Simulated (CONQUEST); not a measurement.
# Single-point calculation at one volume of an equation of state of MoTe2

The run: single-point calculation at one volume of an equation of state of MoTe2 (P6₃/mmc, 12 atoms in the cell). Method and program: Kohn-Sham DFT of a periodic cell, PBEsol, PseudoDojo NC PBEsol, no spin polarisation (CONQUEST 1.3).

The structure derives from an entry of the Crystallography Open Database. It belongs to a series of runs on one base structure; here: volume scaled by 1.06.

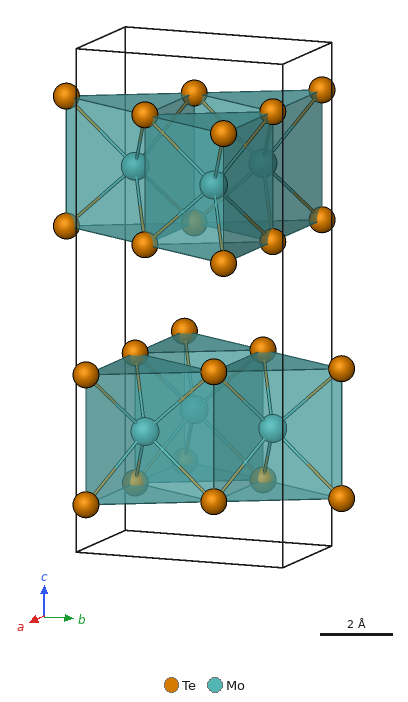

**Figure 1.** The structure (polyhedral view of the cell of the calculation, seen slightly off an axis; polyhedra are completed across the faces of the cell). An atom can appear more than once, as a periodic image.

Key numbers

| quantity | value |
| --- | --- |
| outcome | converged |
| space group (tolerance 0.01 Å) | P6₃/mmc (194) |
| electrons treated | 184 |
| free energy | −30435.6875 eV |
| gap on the k-point mesh | 0.72 eV |
| pressure | −4.16 GPa |
| largest force (length of the vector) | 0.496 eV/Å |
| hardware | 1 thread of Intel Xeon (Granite Rapids), 32 GiB of memory available, shared host |
| wall time | 3.9 min |
| peak memory | 2.3 GiB |

The input
```
IO.Title Te2Mo
IO.Coordinates coords.dat
IO.FractionalAtomicCoords T
IO.Iprint 2
IO.Iprint_init 1
General.NumberOfSpecies 2
General.PseudopotentialType hamann
AtomMove.TypeOfRun static
AtomMove.FullStress T
Grid.PointsAlongX 36
Grid.PointsAlongY 60
Grid.PointsAlongZ 144
DM.SolutionMethod diagon
Diag.MPMesh T
Diag.GammaCentred T
Diag.MPMeshX 8
Diag.MPMeshY 5
Diag.MPMeshZ 2
Diag.kT 0.00183747
minE.SCTolerance 1e-6
SC.MaxIters 100
IO.AtomChargeOutput T
SC.KerkerPreCondition T
SC.KerkerFactor 0.3
SC.LinearMixingFactor 0.3
%block ChemicalSpeciesLabel
1 127.600 Te
2 95.940 Mo
%endblock
```

Launch command:
```bash
OMP_NUM_THREADS=1 Conquest
```

The program's output
```
Simulation cell dimensions:     6.7788 a0 x    11.7413 a0 x    26.9242 a0

      Atomic coordinates (a0)
         Atom         X         Y         Z  Species
            1    0.0000    3.9138   16.7199        1
            2    3.3894    9.7844   16.7199        1
            3    0.0000    7.8275    3.2578        1
            4    3.3894    1.9569    3.2578        1
            5    0.0000    3.9138   23.6664        1
            6    3.3894    9.7844   23.6664        1
            7    0.0000    7.8275   10.2043        1
            8    3.3894    1.9569   10.2043        1
            9    0.0000    3.9138    6.7310        2
           10    3.3894    9.7844    6.7310        2
           11    0.0000    7.8275   20.1931        2
           12    3.3894    1.9569   20.1931        2

         Monkhorst-Pack mesh:   8 x   5 x   2 gamma-centred
        This calculation includes non-local pseudopotentials,
         with a maximum core radius of      7.91802317

    Job title: Te2Mo
    Job to be run: static calculation

    Ground state search:
      Support functions represented with PAO basis
      1:1 PAO to SF mapping
      Non-spin-polarised electrons
      Solving for the K matrix using diagonalisation
      Using Fermi-Dirac smearing

    Integration grid size:     36 x   60 x  144

    Integration grid spacing:  0.188 a0 x 0.196 a0 x 0.187 a0

    Number of species:  2
    --------------------------------------------------------
    |   #  mass (au)  Charge (e)  SF Rad (a0)  NSF  Label  |
    --------------------------------------------------------
    |   1    127.600      16.000        7.240   18  Te     |
    |   2     95.940      14.000        8.219   19  Mo     |
    --------------------------------------------------------
          SCF tolerance:                 0.00000100
          SCF iterations:               100

    LibXC version:  6. 2. 2
    Using the GGA functional Perdew, Burke & Ernzerhof SOL
    Using the GGA functional Perdew, Burke & Ernzerhof SOL

           radial cut-off to be used is taken to be max PAO cut-off radius for this species:    6.869827

           greatest ang. mom. for making density from PAOs:  2

           radial cut-off to be used is taken to be max PAO cut-off radius for this species:    7.918023

           greatest ang. mom. for making density from PAOs:  2
    Minimum blocs/proc is     4860. Maximum blocs/proc is     4860
    set_atom_dens: In set_atomic_density, electrons :     184.000000000000
 matrix_size & matrix_size_padH =          220         220

    Screened ion int: energy:    -848.596080379994 Ha

    new_SC_potl: Starting.  Tolerance:  0.10000E-05

    PulayMixSC: Starting Pulay mixing, A_up =  0.300 A_dn =  0.300
    PulayMixSC: Spin non-polarised calculation.
    PulayMixSC: with Kerker preconditioning, q0 =  0.300
          Harris-Foulkes Energy            :     -1118.625927184980810 Ha
          GroundState Energy (E-(1/2)TS)   :     -1118.625928383100472 Ha
          Free Energy (E-TS)               :     -1118.625929581220134 Ha
          DFT Total Energy                 :     -1118.065772231861956 Ha
          Total number of electrons        :       183.999999999988432
    PulayMixSC: Pulay iteration     1 residual:              0.15194E-02
          Harris-Foulkes Energy            :     -1118.555156520324317 Ha
          GroundState Energy (E-(1/2)TS)   :     -1118.555157491991395 Ha
          Free Energy (E-TS)               :     -1118.555158463658472 Ha
          DFT Total Energy                 :     -1118.338632776694794 Ha
          Total number of electrons        :       184.000049066922799
    PulayMixSC: Pulay iteration     2 residual:              0.10320E-02
          Harris-Foulkes Energy            :     -1118.503039200086050 Ha
          GroundState Energy (E-(1/2)TS)   :     -1118.503040451746074 Ha
          Free Energy (E-TS)               :     -1118.503041703406097 Ha
          DFT Total Energy                 :     -1118.457693932205757 Ha
          Total number of electrons        :       184.000148951868312
    PulayMixSC: Pulay iteration     3 residual:              0.35693E-03
          Harris-Foulkes Energy            :     -1118.500450138229326 Ha
          GroundState Energy (E-(1/2)TS)   :     -1118.500451109128790 Ha
          Free Energy (E-TS)               :     -1118.500452080028253 Ha
          DFT Total Energy                 :     -1118.468730305834470 Ha
          Total number of electrons        :       184.000155284756829
    PulayMixSC: Pulay iteration     4 residual:              0.39780E-03
          Harris-Foulkes Energy            :     -1118.493052760758246 Ha
          GroundState Energy (E-(1/2)TS)   :     -1118.493054043406346 Ha
          Free Energy (E-TS)               :     -1118.493055326054446 Ha
          DFT Total Energy                 :     -1118.476883659632676 Ha
          Total number of electrons        :       184.000193214864623
    PulayMixSC: Pulay iteration     5 residual:              0.13651E-03
          Harris-Foulkes Energy            :     -1118.491247100288547 Ha
          GroundState Energy (E-(1/2)TS)   :     -1118.491248181459923 Ha
          Free Energy (E-TS)               :     -1118.491249262631072 Ha
          DFT Total Energy                 :     -1118.489426458927028 Ha
          Total number of electrons        :       184.000156323502381
    PulayMixSC: Pulay iteration     6 residual:              0.43962E-04
          Harris-Foulkes Energy            :     -1118.491251151301867 Ha
          GroundState Energy (E-(1/2)TS)   :     -1118.491252235128059 Ha
          Free Energy (E-TS)               :     -1118.491253318954250 Ha
          DFT Total Energy                 :     -1118.488705536216912 Ha
          Total number of electrons        :       184.000162575733043
    PulayMixSC: Pulay iteration     7 residual:              0.55147E-04
          Harris-Foulkes Energy            :     -1118.490917818549406 Ha
          GroundState Energy (E-(1/2)TS)   :     -1118.490918828403437 Ha
          Free Energy (E-TS)               :     -1118.490919838257241 Ha
          DFT Total Energy                 :     -1118.490784810903051 Ha
          Total number of electrons        :       184.000173549767482
    PulayMixSC: Pulay iteration     8 residual:              0.16510E-04
          Harris-Foulkes Energy            :     -1118.490908725486861 Ha
          GroundState Energy (E-(1/2)TS)   :     -1118.490909735756077 Ha
          Free Energy (E-TS)               :     -1118.490910746025520 Ha
          DFT Total Energy                 :     -1118.490798829039704 Ha
          Total number of electrons        :       184.000172032429646
    PulayMixSC: Pulay iteration     9 residual:              0.14589E-04
          Harris-Foulkes Energy            :     -1118.490885754601095 Ha
          GroundState Energy (E-(1/2)TS)   :     -1118.490886768771588 Ha
          Free Energy (E-TS)               :     -1118.490887782942082 Ha
          DFT Total Energy                 :     -1118.490870575182726 Ha
          Total number of electrons        :       184.000166531361515
    PulayMixSC: Pulay iteration    10 residual:              0.86004E-05
          Harris-Foulkes Energy            :     -1118.490884538446608 Ha
          GroundState Energy (E-(1/2)TS)   :     -1118.490885553171665 Ha
          Free Energy (E-TS)               :     -1118.490886567896723 Ha
          DFT Total Energy                 :     -1118.490880494927751 Ha
          Total number of electrons        :       184.000164666534289
    PulayMixSC: Pulay iteration    11 residual:              0.62296E-05
          Harris-Foulkes Energy            :     -1118.490884352303965 Ha
          GroundState Energy (E-(1/2)TS)   :     -1118.490885366742987 Ha
          Free Energy (E-TS)               :     -1118.490886381182008 Ha
          DFT Total Energy                 :     -1118.490881228933176 Ha
          Total number of electrons        :       184.000165689565904
    PulayMixSC: Pulay iteration    12 residual:              0.54117E-05
          Harris-Foulkes Energy            :     -1118.490883144400186 Ha
          GroundState Energy (E-(1/2)TS)   :     -1118.490884156906304 Ha
          Free Energy (E-TS)               :     -1118.490885169412422 Ha
          DFT Total Energy                 :     -1118.490882752425932 Ha
          Total number of electrons        :       184.000172552409424
    PulayMixSC: Pulay iteration    13 residual:              0.14815E-05
          Harris-Foulkes Energy            :     -1118.490883056589610 Ha
          GroundState Energy (E-(1/2)TS)   :     -1118.490884069330605 Ha
          Free Energy (E-TS)               :     -1118.490885082071827 Ha
          DFT Total Energy                 :     -1118.490882793994842 Ha
          Total number of electrons        :       184.000171550434459
    PulayMixSC: Pulay iteration    14 residual:              0.12144E-05
          Harris-Foulkes Energy            :     -1118.490882895481263 Ha
          GroundState Energy (E-(1/2)TS)   :     -1118.490883909020340 Ha
          Free Energy (E-TS)               :     -1118.490884922559417 Ha
          DFT Total Energy                 :     -1118.490882732173759 Ha
          Total number of electrons        :       184.000168279308269
    PulayMixSC: Pulay iteration    15 residual:              0.58197E-06
    PulayMixSC: Reached SCF tolerance of  0.58197E-06 after     15 iterations
      | Number of electrons      =       184.000168
      |* band energy as 2Tr[K.H] =      -201.265440620735546 Ha
      |  screened ion-ion energy =      -848.596080379993623 Ha
      |  Ha correction           =         4.706010053052263 Ha
      |  XC correction           =       -73.335466620308353 Ha
      | GS Energy as E-(1/2)TS   =     -1118.490883909020340 Ha
      | Free Energy as E-TS      =     -1118.490884922559417 Ha
      |* Harris-Foulkes energy   =     -1118.490882895481263 Ha
      |* DFT total energy        =     -1118.490882732173759 Ha
      |  estimated accuracy      =        -0.000000163307504 Ha

    force: Forces on atoms (Ha/a0)
    force:  Atom   X              Y              Z
    force:     1  -0.0000000136   0.0000464493   0.0096395487
    force:     2  -0.0000000136   0.0000464617   0.0096395487
    force:     3  -0.0000000041  -0.0000464597   0.0096395487
    force:     4  -0.0000000041  -0.0000464584   0.0096395488
    force:     5  -0.0000000168   0.0000464496  -0.0096395487
    force:     6  -0.0000000167   0.0000464588  -0.0096395487
    force:     7  -0.0000000172  -0.0000464636  -0.0096395487
    force:     8  -0.0000000172  -0.0000464623  -0.0096395488
    force:     9  -0.0000000044  -0.0000402538  -0.0000000000
    force:    10  -0.0000000042  -0.0000402434   0.0000000000
    force:    11  -0.0000000053   0.0000402440  -0.0000000000
    force:    12  -0.0000000053   0.0000402441  -0.0000000000

    force: Maximum force :        0.00963955(Ha/a0) on atom         4 in z direction
    force: Force Residual:        0.00787078 Ha/a0
    force: Total stress:          3.95642926    -0.00000009    -0.00000001 GPa
                            -0.00000051     3.96895808    -0.00000009
                            -0.00000000     0.00000000     4.54597776
    force: Average pressure:     -4.15712170 GPa

    force: Finished force
    get_E_and_F: Change in energy during last step of electronic optimisation:  0.16111E-06

    BIBLIOGRAPHY: Please consider citing the following references in the conquest.bib file

    CONQUEST:         Bowler2002pt, Miyazaki2004, Nakata2020
    Basis:            Bowler2019
    DM:               Bowler:2006xr
    Pseudopotentials: Hamann2013, Bowler2019
    XC references from LibXC:
```

File coords.dat
```
    6.7788290159     0.0000000000     0.0000000000
    0.0000000000    11.7412762711     0.0000000000
    0.0000000000     0.0000000000    26.9241785962
12
  0.0000000000   0.3333333330   0.6210000000 1 T T T
  0.5000000000   0.8333333330   0.6210000000 1 T T T
  0.0000000000   0.6666666670   0.1210000000 1 T T T
  0.5000000000   0.1666666670   0.1210000000 1 T T T
  0.0000000000   0.3333333330   0.8790000000 1 T T T
  0.5000000000   0.8333333330   0.8790000000 1 T T T
  0.0000000000   0.6666666670   0.3790000000 1 T T T
  0.5000000000   0.1666666670   0.3790000000 1 T T T
  0.0000000000   0.3333333330   0.2500000000 2 T T T
  0.5000000000   0.8333333330   0.2500000000 2 T T T
  0.0000000000   0.6666666670   0.7500000000 2 T T T
  0.5000000000   0.1666666670   0.7500000000 2 T T T
```

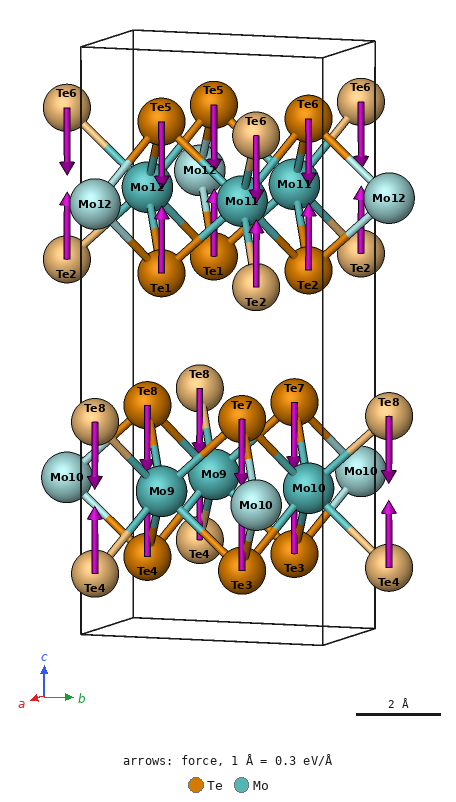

**Figure 2.** Forces on the atoms as pink arrows (ball-and-stick view of the cell of the calculation, seen slightly off an axis; neighbours outside the cell are drawn fainter; atoms are numbered from 1 in the order of the input); the smallest are left out. The largest act on all 8 Te atoms (0.50 eV/Å). The geometry is not a stationary point of this energy.

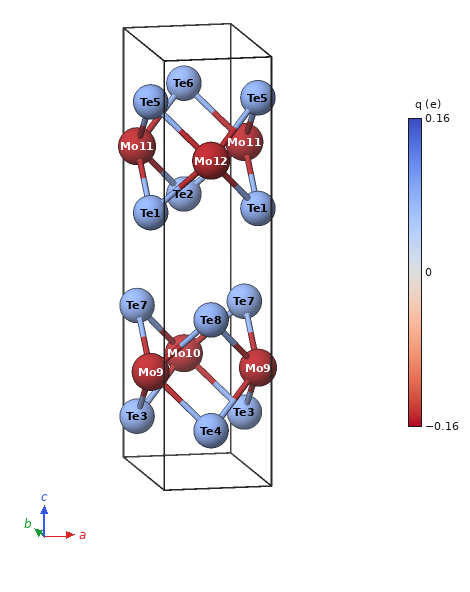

**Figure 3.** Mulliken charges, as the colour of each atom (ball-and-stick view of the cell of the calculation, seen slightly off an axis; atoms are numbered from 1 in the order of the input). By element: Te +0.07 and Mo −0.15 e.
